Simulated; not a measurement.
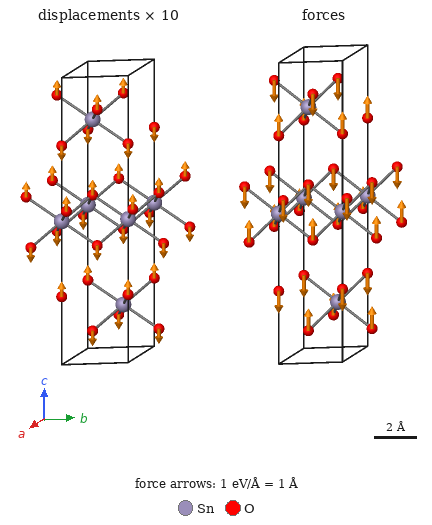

Left: a symmetric starting cell of SnO2, with orange arrows for the displacements applied to it (without the part that the change of the cell carries along). Right: the displaced structure with the computed forces. Besides, the cell is strained by +5.0 % along c and −4.0 % across it (volume −3.3 %). Style: ball-and-stick. Shown: the conventional cell (3 times the calculation's cell), slightly off an axis. Lengths and directions refer to the drawn axes.

These are results of DFT PBE, scalar-relativistic, plane waves, PAW, not measurements. (plane-wave cutoff 420 eV; k-point mesh 12 × 12 × 12; occupations gaussian; smearing width 0.02 eV; no spin polarisation)

> Where do the forces point?

The O atoms are displaced by 0.08 Å relative to the cell. No relaxation follows. The starting cell wasn't computed here and needn't be at equilibrium, so pressure and forces aren't due to the change alone. The pressure is 3.4 GPa (not all of it need come from the change, since the unchanged cell can be under pressure at this level too). The principal stresses (compression positive) are −8.8 GPa along c and 9.5 GPa across it. The largest forces, 1.1 eV/Å, act on 2 O atoms of the calculation's cell. The forces point straight back along the displacements (cosine −1.00). The space group stays R-3m (No. 166).

The PBE single point behind this (3 atoms in its input) took 21 s (wall time) on one thread (processor not recorded). The command was `dft run input.yaml --threads 1 --pin off --max-ram 1331MiB --backend cpu --events-out ev --progress --plain --runs-dir out`. The program was a development build.
